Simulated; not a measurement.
```yaml
crystal:
  lattice:
    - [-3.13021, 0.00000, 0.00000]
    - [0.00000, -5.42168, 0.00000]
    - [0.07527, 0.00000, 5.01804]
  atoms:
    - { symbol: Al, position: [0.50081, 0.83333, 0.49925] }
    - { symbol: Al, position: [0.00081, 0.33333, 0.49925] }
    - { symbol: Al, position: [0.00081, 0.66667, 0.99925] }
    - { symbol: Al, position: [0.50081, 0.16667, 0.99925] }
    - { symbol: N, position: [0.49919, 0.83336, 0.88075] }
    - { symbol: N, position: [0.99919, 0.33336, 0.88075] }
    - { symbol: N, position: [0.99919, 0.66664, 0.38075] }
    - { symbol: N, position: [0.49919, 0.16664, 0.38075] }
```

Space group Cc; a cell that goes back to a database of computed crystals (as listed there, or changed since), not necessarily the ambient phase.

The calculation used an electronic-structure code, DFT PBE, scalar-relativistic, plane waves, PAW.

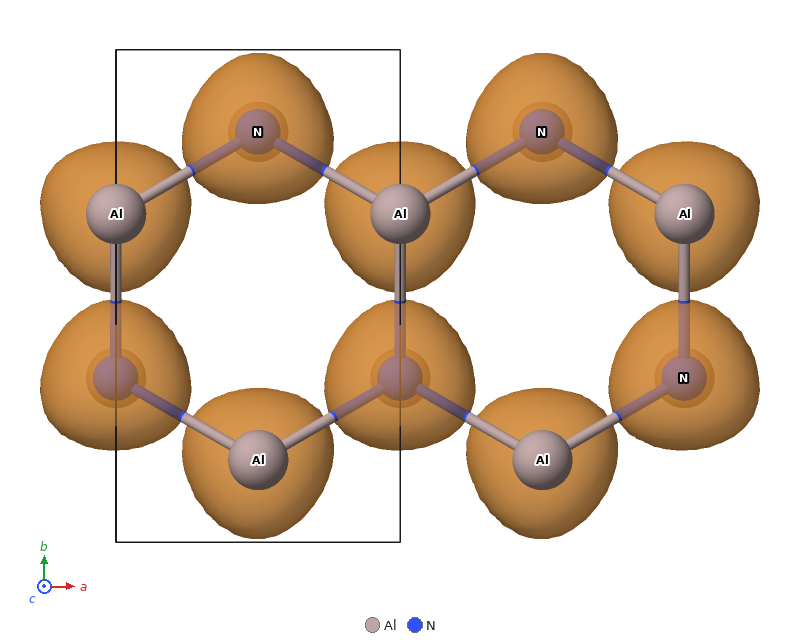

AlN. Isosurface of the valence pseudo-density at 0.8 e/Å³ (orange), seen along the c axis. Sticks mark near contacts.

The density is the valence pseudo-density of a PAW calculation; it isn't the true density close to the nuclei.

> How is the density connected at this value?

At this value the density breaks into separate islands; it holds about 50 % of the electrons treated as valence. It bridges none of the near contacts. It is pinched off along the sampled Al–N (1.90 Å) contacts. On the grid the lowest density along these lines, outside the cores, is 0.56 e/Å³ (Al–N, 1.90 Å).

Time and hardware: the PBE relaxation behind this (4 atoms in its input) took 24 s of wall time on one thread of Intel Xeon 6975P-C (Granite Rapids), with a peak memory of 0.48 GiB. Command: `dft run input.yaml --threads 1 --pin off --max-ram 2560MiB --backend cpu --events-out ev --progress --plain --runs-dir out`. The host was shared, and the program was a development build.
